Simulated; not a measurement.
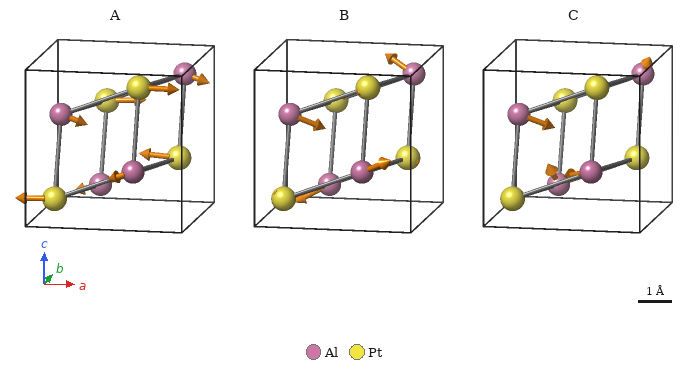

Modes of crystalline AlPt, space group P2₁3 (No. 198), at the zone centre (one member of each degenerate set). The orange arrows are the displacements of the atoms (eigenvector over the root of the mass), of arbitrary overall length and sign. A ball-and-stick model of the cell of the calculation, seen slightly off an axis.

The calculation used an electronic-structure code, DFT PBEsol, scalar-relativistic, plane waves, PAW.

Question: Which are infrared-active and which Raman-active?

Answer: A is T, infrared- and Raman-active by symmetry (107 cm⁻¹). B is E, Raman-active by symmetry (265 cm⁻¹). C is T, infrared- and Raman-active by symmetry (305 cm⁻¹). In a metal the free carriers screen the infrared response.

Timing: the PBEsol phonon run behind this needed 7.9 min on 2 threads of Arm Neoverse N1, with a peak memory of 1.3 GiB. The host was shared, so the time is rough. The program was a development build.
